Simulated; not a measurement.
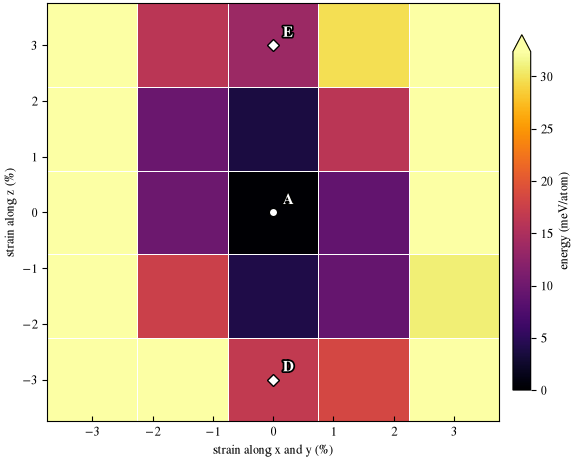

TiC (Fm-3m, No. 225; 2 atoms in the cell). 
- The cell is strained homogeneously, by one strain along x and y and another along z, with fractional coordinates fixed (x, y and z along the cube axes).
- First axis: strain along x and y. Second axis: strain along z.
- The scan uses a 5 × 5 grid.
- Energies are in meV/atom, from the lowest grid point.
- The reference cell is the one listed in the database, not relaxed at this level.
- All numbers below come from DFT r2SCAN, scalar-relativistic, plane waves, PAW. Settings: cutoff 500 eV, k-mesh 18×18×18, gaussian smearing 0.15 eV, no spin polarisation.

In the figure: one coloured cell a grid point, one colour for all values above the top of the scale, lettered points.

Is E the lowest point of the computed grid?

No. E lies 13.5 meV/atom above the lowest grid point, which is at strain along x and y = 0.0 %, strain along z = 0.0 %.

Rank the lettered points by energy, lowest first.

A (0.0 meV/atom), E (13.5 meV/atom), D (16.8 meV/atom).
